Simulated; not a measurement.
**Al₂O₃: density, localisation and related maps**

Input file:

```
crystal:
  lattice:
    - [7.089941, 0.0, 0.0]
    - [0.0, 4.846933, 0.0]
    - [0.0, 0.0, 4.985404]
  atoms:
    - { symbol: Al, position: [0.390395, 0.252152, 0.030514] }
    - { symbol: Al, position: [0.609605, 0.252152, 0.469486] }
    - { symbol: Al, position: [0.109605, 0.247848, 0.530514] }
    - { symbol: Al, position: [0.890395, 0.247848, 0.969486] }
    - { symbol: Al, position: [0.609605, 0.747848, 0.969486] }
    - { symbol: Al, position: [0.390395, 0.747848, 0.530514] }
    - { symbol: Al, position: [0.890395, 0.752152, 0.469486] }
    - { symbol: Al, position: [0.109605, 0.752152, 0.030514] }
    - { symbol: O, position: [0.654002, 0.107021, 0.101976] }
    - { symbol: O, position: [0.345998, 0.107021, 0.398024] }
    - { symbol: O, position: [0.845998, 0.392979, 0.601976] }
    - { symbol: O, position: [0.154002, 0.392979, 0.898024] }
    - { symbol: O, position: [0.345998, 0.892979, 0.898024] }
    - { symbol: O, position: [0.654002, 0.892979, 0.601976] }
    - { symbol: O, position: [0.154002, 0.607021, 0.398024] }
    - { symbol: O, position: [0.845998, 0.607021, 0.101976] }
    - { symbol: O, position: [0.0, 0.049404, 0.25] }
    - { symbol: O, position: [0.5, 0.450596, 0.75] }
    - { symbol: O, position: [0.0, 0.950596, 0.75] }
    - { symbol: O, position: [0.5, 0.549404, 0.25] }
basis:
  ecutwfc: 420
kpoints:
  mp_grid: { grid: [4, 6, 6] }
hamiltonian:
  xc: pbe
scf:
  occupations: { method: gaussian, width: 0.02 }
output:
  forces: true
  stress: true
  eigenvalues: true
  write_density: true
  write_potential: true
  elf: true
  volumetric_format: npy
relax:
  adjacent_minimum: "off"
  f_tol: 0.005
  max_steps: 80
  cell: { stress_tol: 0.05 }
```

Run with:

```sh
dft run input.yaml --threads 8 --pin off --max-ram 22528MiB --backend cpu --events-out ev --progress --plain --runs-dir out
```

Below, planes, directions and counts refer to the conventional cell (a = 7.09 Å, b = 4.85 Å, c = 4.99 Å, α = 90.00°, β = 90.00°, γ = 90.00°).

The fields are those of the run's last geometry, not of the input's.

Space group Pbcn; a cell that goes back to a database of computed crystals (as listed there, or changed since), not necessarily the ambient phase.

The calculation used an electronic-structure code, DFT PBE, scalar-relativistic, plane waves, PAW.

Core electrons are frozen (PAW), and the valence fields are smoothed inside the atomic spheres.

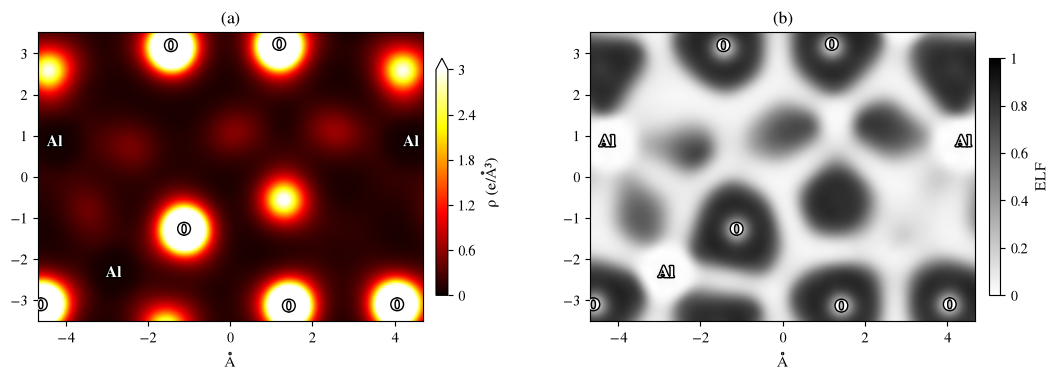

Figure 1. (a) valence electron density; (b) ELF on the (111) plane of the conventional cell.

### Read the bonding off the picture.

The section cuts through Al and O sites. Atoms just off the plane (Al, 0.6 Å away and O, 0.5 Å away) can leave unmarked features too. Al–O (1.93 Å): ρ at the midpoint is about 0.57 e/Å³; the ELF peaks at about 0.85 in the valence shell of O, 0.7 Å from its nucleus, and is about 0.80 at the midpoint. Al–O (2.03 Å): ρ is about 0.46 e/Å³ halfway; the ELF peaks at about 0.85 in the valence shell of O, 0.7 Å from its nucleus, and is about 0.75 at the midpoint. Between the atoms the lowest density in this plane is 0.08 e/Å³.

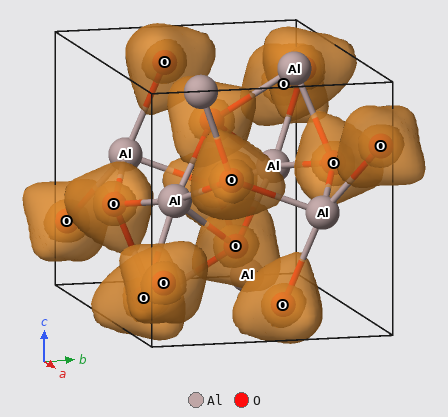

Figure 2. Isosurface of the electron localisation function at 0.75 (orange), seen slightly off an axis. Only the valence region is drawn (cores and ρ < 0.01 e/Å³ removed). Sticks mark near contacts.

### Identify the bonds, lone pairs and shells in this picture.

At this value the surface marks out twelve regions on O in which the atom's valence shell and bonds are merged, counted in one cell of 20 atoms. Regions shared between cells count once. Along the contacts the grid gives the following. Al–O (1.87 Å): the ELF peaks at about 0.85 in the valence shell of O, 0.7 Å from its nucleus, and is about 0.80 at the midpoint.

### Does the calculation make it a metal, or give it a gap?

It is gapped, with a Kohn–Sham gap of 5.3 eV on the k-point mesh (the band edges may lie off the mesh, which would make the gap smaller).

Time and hardware: a run of the PBE cell relaxation behind this (20 atoms in its input) took 19 s of wall time on 8 threads of Arm Neoverse V2. The host was shared, and the program was a development build.
